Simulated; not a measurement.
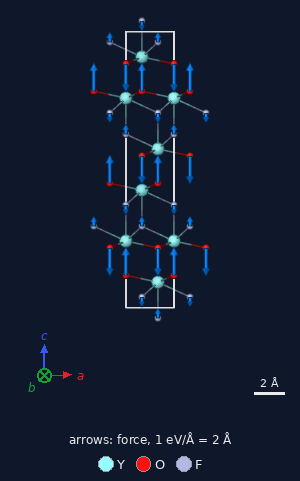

Starting geometry of crystalline YOF (set up in R-3m) (coarse preliminary run) with the computed forces as blue arrows. A ball-and-stick model of the conventional cell (3 times the calculation's cell), seen along the b axis. Lengths and directions refer to the drawn axes.

These are results of DFT PBEsol, scalar-relativistic, plane waves, PAW, not measurements. Settings: plane-wave cutoff 420 eV; k-point mesh 6 × 6 × 6; occupations gaussian; smearing width 0.1 eV; no spin polarisation; cell and atoms relaxed; force threshold 0.05 eV/Å; at most 80 steps.

What follows when this structure is relaxed?

Answer. It isn't relaxed: the largest force vector, on O atoms, is 1.00 eV/Å. The atoms end up moving mostly along the starting forces (cosine between the two patterns 0.98). The largest moves relative to the cell, 0.087 Å, are those of O atoms. By element the largest moves are O 0.087 Å, F 0.040 Å, Y 0.001 Å. The volume changes by −1.5 %, with a = b 3.797 → 3.774 Å (−0.6 %), c 18.890 → 18.833 Å (−0.3 %). Some distances before and after: O–Y 2.346 → 2.253 Å, F–Y 2.471 → 2.422 Å, Y–Y 3.569 → 3.555 Å, O–Y 2.242 → 2.249 Å. Bond angles that change, for instance: Y–O–Y 102.1° → 104.3°. The space group stays R-3m (No. 166). After 3 accepted moves (5 points after the start) the energy has fallen by 18.7 meV per atom. The largest force component goes from 1 to 0.0072 eV/Å. The pressure goes from −2.15 to −0.09 GPa. The line search rejected the trial step at point 1 of the run, counted from 0. At 1 point the geometry stayed and the basis and grid were re-selected for the new cell (energy shift of 0.7 meV per atom at most each time). Cost: 4.8 s on 2 threads of AMD EPYC 9R45 96-Core Processor (Zen 5), with other jobs on the host, peak memory 0.47 GiB.
